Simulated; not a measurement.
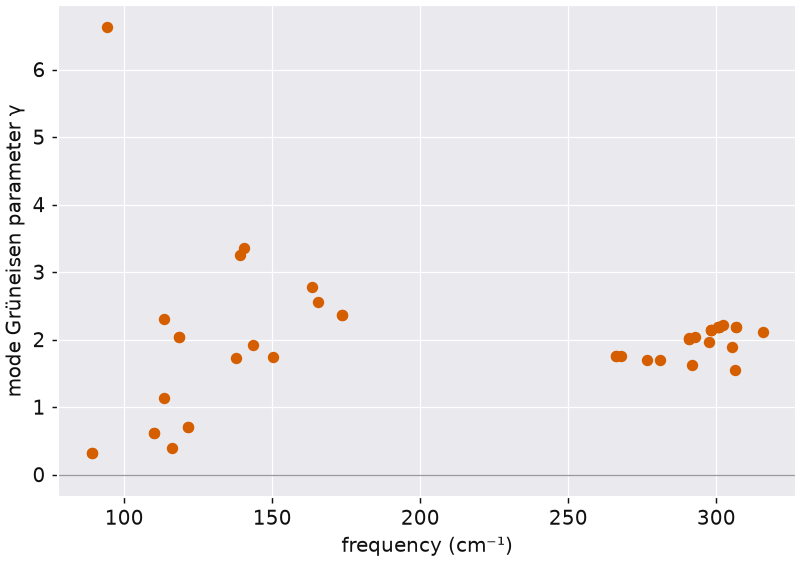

Plotted: mode Grüneisen parameters against frequency for ScS, space group Fm-3m (No. 225).

Starting cell:
```yaml
crystal:
  lattice:
    - [0.00000, 2.61091, 2.61091]
    - [2.61091, 0.00000, 2.61091]
    - [2.61091, 2.61091, 0.00000]
  atoms:
    - { symbol: Sc, position: [0.50000, 0.50000, 0.50000] }
    - { symbol: S, position: [0.00000, 0.00000, 0.00000] }
```

Method: mode Grüneisen parameters, minus d ln(frequency) over d ln(volume), from cells at 0.98 and 1.02 times the rest volume with shape and atoms relaxed, modes matched by rank; plane waves with PAW datasets, Γ-centred k mesh. Level: PBE, no spin polarisation.

| setting | value |
| --- | --- |
| wave cutoff | 420 eV |
| k mesh | 16×16×16 |
| occupations | Fermi–Dirac |
| smearing width | 0.15 eV |
| phonon method | linear response |
| q mesh | 4×4×4 |

### What range do the mode Grüneisen parameters cover, and does any mode soften under pressure?

They run from 0.32 to 6.63; none is negative, so every mode shown stiffens under compression.

Keep in mind: metal sensitive to the k mesh; no spin polarisation, a magnetic state may lie lower.

Wall times: PBE single point (2 runs, 2 atoms), 2.3 to 2.7 s each; PBE cell relaxation (2 atoms), 8.8 s; PBE phonon run (3 runs), 15 min each. They ran on 2 threads (processor not recorded). Each time covers all that its run computed. The program was a development build.
